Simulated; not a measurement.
```
Ba In Ti O
1.0
     3.94992    0.00000   -5.67731
    -3.94992    0.00000   -5.67731
     0.00000    8.48535   -2.83866
Ba In Ti O
6 1 5 18
Cartesian
  0.0173 5.6606 -5.6811
  0.0085 2.8243 -2.8391
  3.9476 0.0085 -5.6778
  -0.0173 5.6606 -11.3584
  -0.0085 2.8243 -8.5164
  0.0023 0.0085 -5.6778
  1.9750 5.6479 -8.5370
  1.9750 2.8635 -5.6187
  -1.9750 8.4650 -11.3327
  -1.9750 5.6764 -8.4272
  -1.9750 2.7939 -5.6715
  1.9750 0.0447 -8.4797
  1.9750 7.1655 -7.0350
  1.9750 4.2045 -4.3095
  -1.9750 1.4271 -7.1430
  -1.9750 7.0644 -7.1438
  -1.9750 4.1492 -4.3965
  1.9750 1.3847 -7.1620
  1.9750 4.1403 -7.0321
  1.9750 1.4344 -4.2892
  -1.9750 7.1231 -9.9770
  -1.9750 4.2434 -7.1384
  -1.9750 1.4015 -4.3307
  1.9750 7.1403 -10.0843
  -0.1073 5.6526 -8.5859
  -0.0023 2.7739 -5.7187
  -0.0031 0.0501 -2.8806
  0.1073 5.6526 -2.9085
  0.0023 2.7739 -11.3960
  0.0031 0.0501 -8.5579
```

Spin-polarised.

Computed with DFT PBEsol, scalar-relativistic, plane waves, PAW.

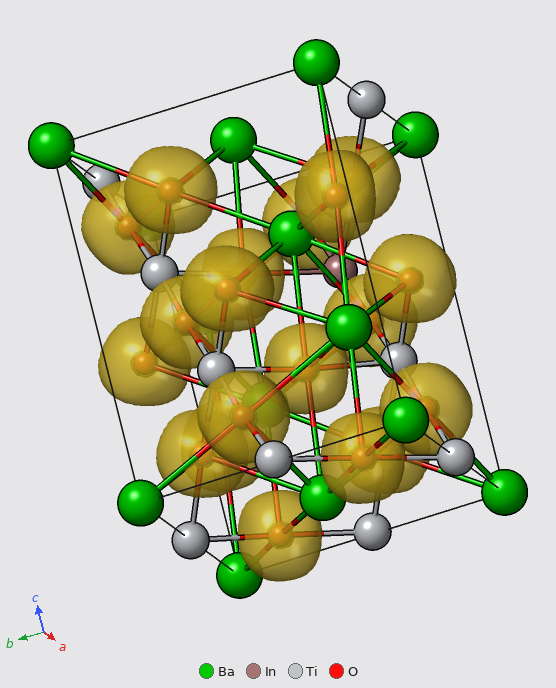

Ba₆Ti₅InO₁₈ (cell with a defect). Isosurface of the electron localisation function at 0.6 (yellow), seen at an oblique angle. Core shells and regions of very low density are left out. Sticks mark near contacts.

In a PAW calculation such maps are meaningful between the atoms, not at the nuclei.

Describe the localisation domains.

The surface consists of 18 regions wrapped around O (the valence shell of each), counted in one cell of 30 atoms. Any copies at cell faces, edges or corners count once. Profiles from the grid: Ti–O (1.86 Å): the ELF peaks at about 0.80 in the valence shell of O, 0.6 Å from its nucleus, and is about 0.25 at the midpoint: no shared electron pair shows on this line. In–O (2.08 Å): the ELF peaks at about 0.80 in the valence shell of O, 0.6 Å from its nucleus, and is about 0.15 at the midpoint; no localised pair shows between them.

Metal or insulator at this level of theory?

It has no gap at the Fermi level at this level of theory.

Time and hardware: the PBEsol relaxation behind this (30 atoms in its input) took 1.9 min (wall time) on 8 threads of Arm Neoverse V1, with a peak memory of 1.9 GiB. Launch command: `dft run input.yaml --threads 8 --pin off --max-ram 16384MiB --backend cpu --events-out ev --progress --plain --runs-dir out`. The host was shared with other jobs. The program was a development build.
